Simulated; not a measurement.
**Ge: a changed input and its effect**

System: Ge (P6₃mc, 4 atoms in the cell).
Method of the first run: DFT LDA, scalar-relativistic, plane waves, PAW, no spin polarisation.

The structure derives from a Materials Project entry. Text and figures count atoms from 1; the logs count them from 0 in places.

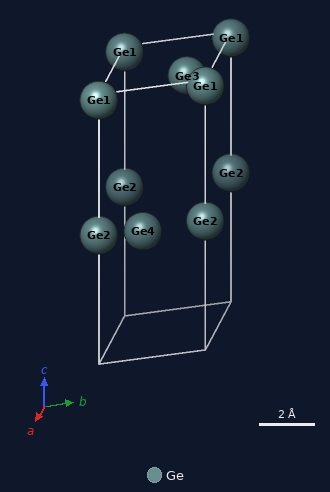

The structure (spheres-only view of the cell of the calculation, seen at an oblique angle; atoms are numbered from 1 in the order of the input).

**Input file, the first run**
```yaml
crystal:
  lattice:
    - [4.0661201067, 0.0, 0.0]
    - [-2.0330600534, 3.5213633072, 0.0]
    - [0.0, 0.0, 11.0360132329]
  atoms:
    - { symbol: Ge, position: [0.0, 0.0, 0.977452] }
    - { symbol: Ge, position: [0.0, 0.0, 0.477452] }
    - { symbol: Ge, position: [0.33333333, 0.66666667, 0.914848] }
    - { symbol: Ge, position: [0.66666667, 0.33333333, 0.414848] }
basis:
  ecutwfc: 420
kpoints:
  mp_grid: { grid: [12, 12, 4] }
hamiltonian:
  xc: lda
scf:
  occupations: { method: gaussian, width: 0.1 }
output:
  forces: true
  stress: true
  eigenvalues: true
```

Launched with:
```bash
dft run input.yaml --threads 1 --pin off --max-ram 1331MiB --backend cpu --events-out ev --progress --plain --runs-dir out
```

Hardware: 1 thread of an x86-64 CPU, shared host.

**Output, shortened to warnings, some set-up lines, iterations and results (the first run)**
```
Basis set: ecut = 420 eV, 3073 PW (Γ)
Symmetry: 12 space group operations
k-points: 57 of 576 (time reversal used)
Initial density: superposition of atomic densities (neutral atoms: chi_scale 0, normalization atom), corrected by the library's trained network
[...]
SCF iter   1: F=—  HF=-16860.370731 eV  |F-HF|=—  |Δ(HF+E_count)|=         —  Δρ=4.04e-3  dr2=1.47e-2  ethr=1.77e-3  ⟨swp⟩=6.0  Hψ=7418  notcnv=0
SCF iter   2: F=—  HF=-16860.369187 eV  |F-HF|=—  |Δ(HF+E_count)|=   1.54e-3  Δρ=1.17e-3  dr2=2.31e-3  ethr=2.62e-5  ⟨swp⟩=2.0  Hψ=4152  notcnv=0  defer=3
SCF iter   3: F=—  HF=-16860.367920 eV  |F-HF|=—  |Δ(HF+E_count)|=   1.27e-3  Δρ=5.04e-4  dr2=3.38e-4  ethr=4.12e-6  ⟨swp⟩=2.0  Hψ=3445  notcnv=0  defer=3
SCF iter   4: F=—  HF=-16860.367690 eV  |F-HF|=—  |Δ(HF+E_count)|=   2.30e-4  Δρ=1.14e-4  dr2=3.34e-5  ethr=6.04e-7  ⟨swp⟩=2.0  Hψ=3445  notcnv=0  defer=3
SCF iter   5: F=—  HF=-16860.367676 eV  |F-HF|=—  |Δ(HF+E_count)|=   1.39e-5  Δρ=1.86e-5  dr2=7.59e-7  ethr=5.96e-8  ⟨swp⟩=3.0  Hψ=3473  notcnv=0  defer=3
SCF iter   6: F=—  HF=-16860.367676 eV  |F-HF|=—  |Δ(HF+E_count)|=   2.16e-7  Δρ=8.85e-6  dr2=2.68e-7  ethr=1.79e-10  ⟨swp⟩=8.9  Hψ=8864  notcnv=0
SCF iter   7: F=-16860.367676 eV  HF=-16860.367676 eV  |F-HF|=5.46e-11  |Δ(HF+E_count)|=   9.10e-8  Δρ=9.76e-7  dr2=1.57e-9  ethr=1.79e-10  ⟨swp⟩=4.1  Hψ=5910  notcnv=0
SCF 1 converged in 7 iterations: F = -16860.367676 eV  dr2 = 1.57e-9
SCF converged after 7 iterations
Free energy (F): -16860.367676 eV
Harris-Foulkes:  -16860.367676 eV  (|F-HF|=5.46e-11)
Internal energy: -16860.365634 eV  (E = F + TS)
E sigma→0 (E₀):  -16860.366655 eV
Entropy (-TS):   -0.002042 eV (-0.510 meV/atom)
Fermi energy:    2.524680 eV
--- Per-component energies (eV) ---
  E_band       = -915.842615
  E_kinetic    = 440.750360
  E_local      = -13012.460218  (includes V_loc(G=0)·N_el)
  E_nonlocal   = 1679.697886
  E_hartree    = 5743.272553
  E_xc         = -296.479792
  E_vxc        = -254.633510  (∫ρ·V_xc dr)
  E_paw        = -7758.504591  (= ΣΔE_a)
  E_vpaw       = -1255.745000  (= ΣTr[D̂ρ^β])
  E_aug_tail   = 0.001215  (compensation charges beyond the density's cutoff)
  E_ewald      = -3664.276353
  E_core_change = 7.633305  (= ΣΔE_core)
  E_smearing   = -0.002042  (= −TS)
  E_closure    = -0.000000  (closes the sum)
  Σ components = -16860.367676   (vs F -16860.367676, Δ=0.00e0)
--- Forces (eV/Å), atoms counted from 1 ---
  atom   1  Ge    -0.00000000    -0.00000000    -0.30301087
  atom   2  Ge     0.00000000     0.00000000    -0.30301087
  atom   3  Ge    -0.00000000     0.00000000     0.30302250
  atom   4  Ge     0.00000000    -0.00000000     0.30302250
  max |Σ_I F_I| component: 2.33e-5 eV/Å
--- Stress (GPa, compression-positive) ---
       -3.637842      -0.000000       0.000000
        0.000000      -3.637842      -0.000000
        0.000000      -0.000000      -1.035670
  P = ⅓ Tr σ = -2.7705 GPa (-27.705 kbar)
```

The input of the second run differs as follows (lines with − go, lines with + come):
```diff
-    - [4.0661201067, 0.0, 0.0]
-    - [-2.0330600534, 3.5213633072, 0.0]
-    - [0.0, 0.0, 11.0360132329]
+    - [4.0504045371, 0.0, 0.0]
+    - [-2.0252022686, 3.5077532247, 0.0]
+    - [0.0, 0.0, 10.993359]
-    - { symbol: Ge, position: [0.33333333, 0.66666667, 0.914848] }
+    - { symbol: Ge, position: [0.3413767331, 0.6778305112, 0.9166490874] }
-  xc: lda
+  xc: pbesol
```

What does this change do to the results?

The total energies belong to different methods, so their difference says nothing on which is more stable or more accurate. The pressure goes from −2.77 to −1.49 GPa. The largest force goes from 0.303 to 0.417 eV/Å. The volume per atom goes from 39.50 to 39.05 Å³. The functional changes from LDA to PBEsol. The number of SCF iterations is the same. The irreducible k-points go from 57 to 292. The plane waves at Γ go from 3073 to 3049.

**Output, shortened to warnings, some set-up lines, iterations and results (the second run)**
```
Basis set: ecut = 420 eV, 3049 PW (Γ), exchange–correlation on 60×60×150 points (8 copies of the dense FFT grid, shifted against one another)
Symmetry: 1 space group operations
k-points: 292 of 576 (time reversal used)
Initial density: superposition of atomic densities (neutral atoms: chi_scale 0, normalization atom), corrected by the library's trained network
[...]
SCF iter   1: F=—  HF=-17011.714619 eV  |F-HF|=—  |Δ(HF+E_count)|=         —  Δρ=2.55e-3  dr2=1.31e-2  ethr=1.77e-3  ⟨swp⟩=5.9  Hψ=38245  notcnv=0
SCF iter   2: F=—  HF=-17011.715523 eV  |F-HF|=—  |Δ(HF+E_count)|=   9.05e-4  Δρ=1.16e-3  dr2=2.24e-3  ethr=2.34e-5  ⟨swp⟩=2.0  Hψ=21446  notcnv=0  defer=508
SCF iter   3: F=—  HF=-17011.714289 eV  |F-HF|=—  |Δ(HF+E_count)|=   1.23e-3  Δρ=5.01e-4  dr2=3.39e-4  ethr=4.00e-6  ⟨swp⟩=2.0  Hψ=17587  notcnv=0  defer=508
SCF iter   4: F=—  HF=-17011.714085 eV  |F-HF|=—  |Δ(HF+E_count)|=   2.04e-4  Δρ=9.63e-5  dr2=2.00e-5  ethr=6.06e-7  ⟨swp⟩=2.0  Hψ=17587  notcnv=0  defer=508
SCF iter   5: F=—  HF=-17011.714103 eV  |F-HF|=—  |Δ(HF+E_count)|=   1.81e-5  Δρ=3.18e-5  dr2=6.67e-6  ethr=3.58e-8  ⟨swp⟩=2.0  Hψ=17587  notcnv=0  defer=508
SCF iter   6: F=—  HF=-17011.714103 eV  |F-HF|=—  |Δ(HF+E_count)|=   3.14e-7  Δρ=7.94e-6  dr2=3.23e-7  ethr=1.19e-8  ⟨swp⟩=2.0  Hψ=11251  notcnv=0  defer=508
SCF iter   7: F=-17011.714103 eV  HF=-17011.714103 eV  |F-HF|=6.56e-9  |Δ(HF+E_count)|=   2.17e-7  Δρ=3.48e-6  dr2=4.95e-8  ethr=1.79e-10  ⟨swp⟩=9.3  Hψ=38865  notcnv=0
SCF 1 converged in 7 iterations: F = -17011.714103 eV  dr2 = 4.95e-8
SCF converged after 7 iterations
Free energy (F): -17011.714103 eV
Harris-Foulkes:  -17011.714103 eV  (|F-HF|=6.56e-9)
Internal energy: -17011.712193 eV  (E = F + TS)
E sigma→0 (E₀):  -17011.713148 eV
Entropy (-TS):   -0.001910 eV (-0.477 meV/atom)
Fermi energy:    2.802474 eV
--- Per-component energies (eV) ---
  E_band       = -896.812790
  E_kinetic    = 439.919462
  E_local      = -12987.323782  (includes V_loc(G=0)·N_el)
  E_nonlocal   = 1674.769027
  E_hartree    = 5735.636272
  E_xc         = -295.876919
  E_vxc        = -253.294091  (∫ρ·V_xc dr)
  E_paw        = -7910.409701  (= ΣΔE_a)
  E_vpaw       = -1242.165400  (= ΣTr[D̂ρ^β])
  E_aug_tail   = 0.001206  (compensation charges beyond the density's cutoff)
  E_ewald      = -3672.099504
  E_core_change = 3.671745  (= ΣΔE_core)
  E_smearing   = -0.001910  (= −TS)
  E_closure    = -0.000000  (closes the sum)
  Σ components = -17011.714103   (vs F -17011.714103, Δ=0.00e0)
--- Forces (eV/Å), atoms counted from 1 ---
  atom   1  Ge     0.11165021     0.39299982    -0.08318586
  atom   2  Ge     0.00011155    -0.00002313    -0.16973210
  atom   3  Ge    -0.11164833    -0.39296788     0.08416643
  atom   4  Ge    -0.00011328    -0.00000863     0.16880146
  max |Σ_I F_I| component: 4.99e-5 eV/Å
--- Stress (GPa, compression-positive) ---
       -1.709530       0.069911       0.076760
        0.069911      -2.217594       0.269885
        0.076760       0.269885      -0.552762
  P = ⅓ Tr σ = -1.4933 GPa (-14.933 kbar)
```

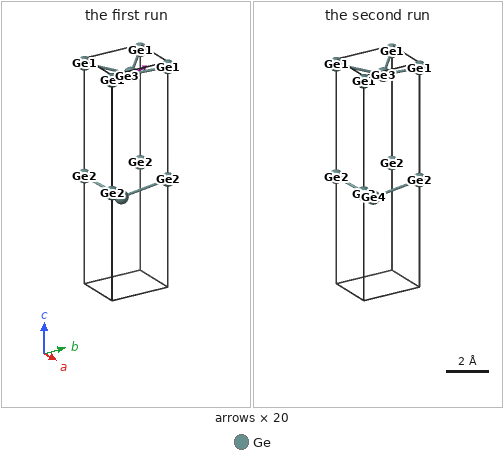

The two input geometries at one scale (ball-and-stick view of the cell of the calculation, seen slightly off an axis). The pink arrows on the first give the shifts of the atoms relative to the cell, magnified 20 times. The largest move relative to the cell is that of Ge3, 0.045 Å. The drawn cell changes as follows: a = b 4.066 → 4.050 Å (−0.4 %), c 11.036 → 10.993 Å (−0.4 %); the volume changes by −1.2 %. Among the contacts that change: Ge1–Ge3 2.447 → 2.405 Å, Ge2–Ge4 2.447 → 2.438 Å.

**The two runs side by side**

```csv
quantity,the first run,the second run
outcome,converged,converged
free energy per atom (eV),−4215.0919,−4252.9285
"energy per atom, smearing taken to zero (eV)",−4215.0917,−4252.9283
gap on the mesh (eV),0.00,0.00
pressure (GPa),−2.77,−1.49
volume per atom (Å³),39.50,39.05
largest force (eV/Å),0.303,0.417
SCF iterations,7,7
irreducible k-points,57,292
plane waves at Γ,3073,3049
wall time (shared host),37 s,2.7 min
```
